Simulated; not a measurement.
# Fermi surface of CrNi2 (Immm)

Input

```yaml
crystal:
  lattice:
    - [-1.22427981, 1.76621008, 3.67618988]
    - [1.22427981, -1.76621008, 3.67618988]
    - [1.22427981, 1.76621008, -3.67618988]
  atoms:
    - { symbol: Cr, position: [0.0, 0.0, 0.0], spin: 3.0 }
    - { symbol: Ni, position: [0.66655583, 0.66655583, 0.0] }
    - { symbol: Ni, position: [0.33344417, 0.33344417, 0.0] }
basis:
  ecutwfc: 420
kpoints:
  mp_grid: { grid: [20, 20, 20] }
hamiltonian:
  xc: pbe
scf:
  occupations: { method: gaussian, width: 0.05 }
output:
  forces: true
  eigenvalues: true
  eigenstates:
    nscf_kmesh: { grid: [18, 18, 18] }
    top_band: c6
    de_dk: true
    localisation: true
  stress: true
  populations: true
checkpoint:
  write: ck
  compress: false
  write_wavefunctions: false
  write_every: 100000
magnetization:
  spin_polarized: true
```

Run with:

```sh
dft run input.yaml --threads 1 --pin off --max-ram 3072MiB --backend cpu --events-out ev --progress --plain --runs-dir out
```

Computed with DFT PBE, scalar-relativistic, plane waves, PAW; levels and slopes on a k mesh at the converged density. Started with collinear moments, which vanished: the result is non-magnetic and both spins have the same bands. k mesh for the levels: 18×18×18. Cell and positions as given, without relaxation (residual pressure 8 GPa). The cell comes from a database of computed structures, not from a measurement.

## 1. The sheets

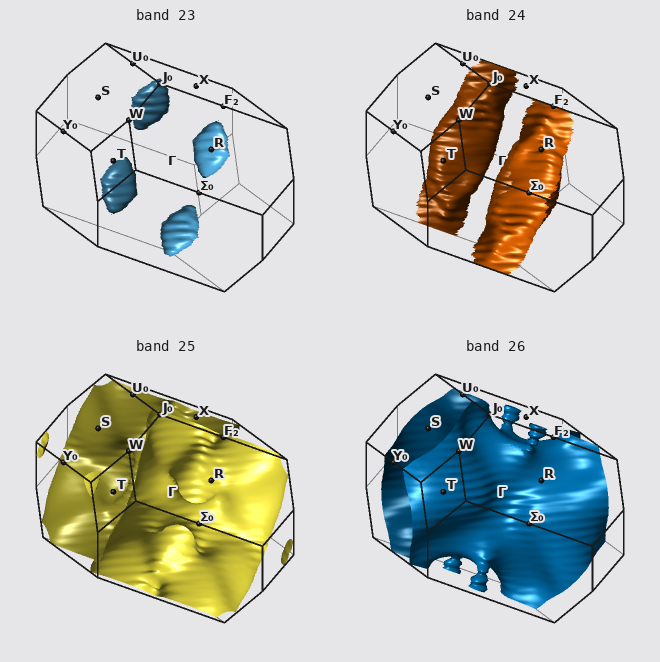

Computed Fermi surface of this crystal. Each panel holds one band. The brighter face of a sheet looks towards empty states.

**What does each sheet look like, and where are the electron and hole pockets?**

Four bands cross the Fermi level.

Band 23: two hole pockets centred at R (each 0.36 % of the zone).
Band 24: one open hole tube parallel to Γ–X.
Band 25: one open hole tube parallel to Γ–X.
Band 26: an open sheet between a empty part that runs through the repeated zones in all directions and a filled one that does so in two.
A pocket cut by a face of the zone is counted once with the part on the opposite face.
The shape of the surface of band 26 changes its kind within 0.03 eV of this level, so small parts may appear, vanish, join or separate.

## 2. Cuts and bands

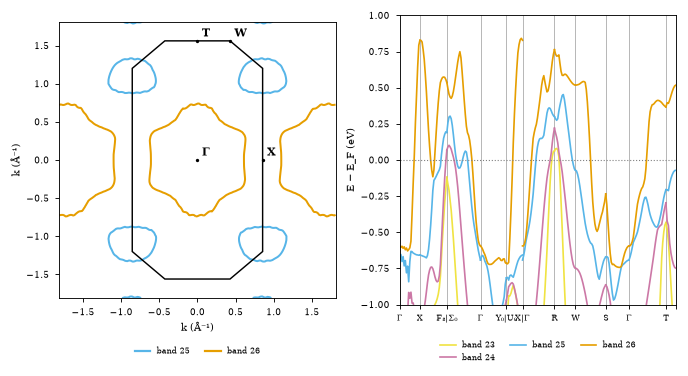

This crystal: cut through the Fermi surface in the plane through Γ, X and T, and the bands that cross the Fermi level.

**Give each band's level at the labelled points, in eV from the Fermi level.**

```
   band      Γ      X      S      R      T
band 23  below  below  below  +0.06  −0.43
band 24  below  below  −0.86  +0.22  −0.30
band 25  −0.69  −0.66  −0.67  +0.30  −0.21
band 26  −0.59  +0.83  −0.23  +0.76  +0.37
```

Negative values are filled states; "above" and "below" lie outside the plotted window.

## 3. Weight on the atoms

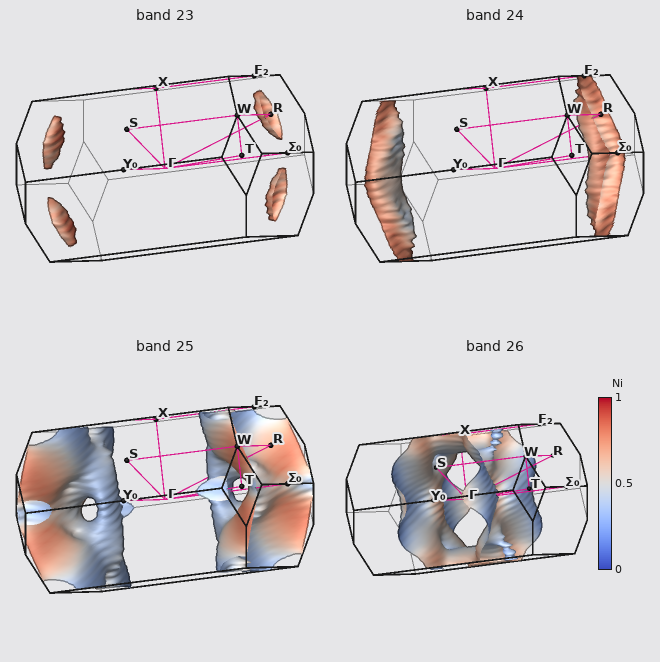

Fermi surface of this crystal, coloured by the weight of the states on Ni (Voronoi cells).

**How much Ni character do the sheets have, and what else?**

Band 23: Ni (74 %) and Cr (26 %). Band 24: Ni (64 %) and Cr (36 %). Band 25: Ni (51 %) and Cr (49 %). Band 26: Cr (53 %) and Ni (47 %).

## 4. Speeds

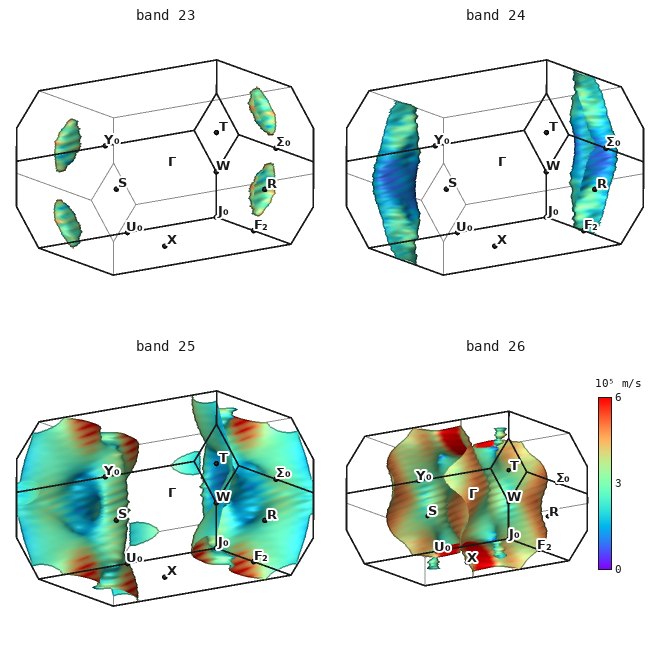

Fermi surface of this crystal, coloured by the Fermi speed.

**How fast are the electrons on each sheet?**

Band 23: 1.9 to 4.6 × 10⁵ m/s over most of the sheet, 3.6 × 10⁵ m/s on average over states. Band 24: 0.86 to 3.2 × 10⁵ m/s over most of the sheet, 1.8 × 10⁵ m/s on average over states. Band 25: 1.3 to 5.1 × 10⁵ m/s over most of the sheet, 2.5 × 10⁵ m/s on average over states. Band 26: 2.4 to 5.9 × 10⁵ m/s over most of the sheet, 3.7 × 10⁵ m/s on average over states.

**Which of these bands adds most to the density of states at the Fermi level?**

Band 25, with 1.5 of 3.2 states/eV per cell.

The mesh is coarse (steps of 0.17 Å⁻¹). Necks and pockets thinner than about two mesh steps aren't resolved, so separate pockets may in truth be joined.

Cost: 6.5 min on 1 thread of Intel(R) Xeon(R) 6975P-C (Granite Rapids), on a shared host, peak memory 1.8 GiB.
